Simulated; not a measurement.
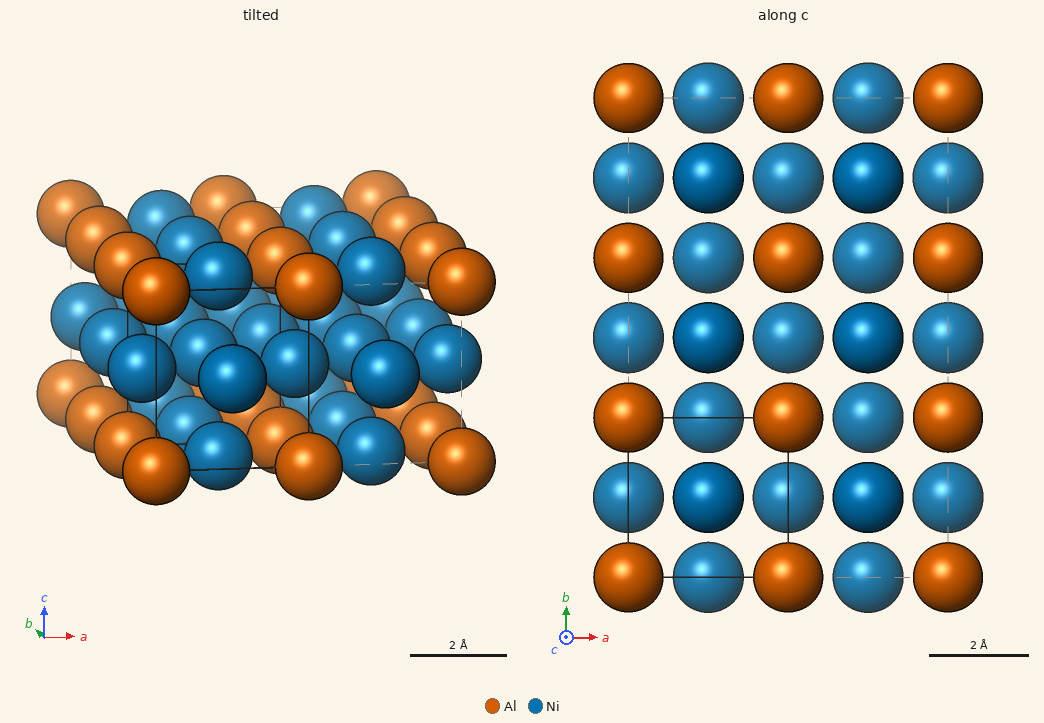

The image is a spheres-only drawing of a crystal, viewed slightly off an axis and along the c axis. Shown are 2×3×1 repeats of the conventional unit cell, one of them outlined in solid lines. Cell: a = 3.238 Å, b = 3.238 Å, c = 3.801 Å, α = 90.00°, β = 90.00°, γ = 90.00°.

State composition, symmetry and coordination.

The structure is one of AlNi$_{3}$. The atoms follow space group P4/mmm (No. 123); the Bravais lattice is primitive tetragonal. Counting shared atoms by their share gives 1 Al, 3 Ni, or 4 atoms. The Al atoms are each bonded to twelve Ni in a distorted cuboctahedral arrangement at about 2.3 to 2.5 Å. Ni is coordinated by eight Ni and four Al in a distorted cuboctahedral arrangement (about 2.3 to 2.5 Å to Ni, 2.3 to 2.5 Å to Al).

The structure comes from a structure listed in the Materials Project. The cell was then strained or its atoms displaced on purpose. It went into a calculation with the program.

At this level of theory the cell isn't at rest (compressed, at 25 GPa), so its distances can differ from those at equilibrium, the more so the softer the solid.

Run time: the PBEsol single point behind this (4 atoms in its input) took 45 s (wall time) on 2 threads of Intel Xeon 6975P-C (Granite Rapids), with a peak memory of 0.88 GiB. The host was shared, so the time is rough. The program was a development build.
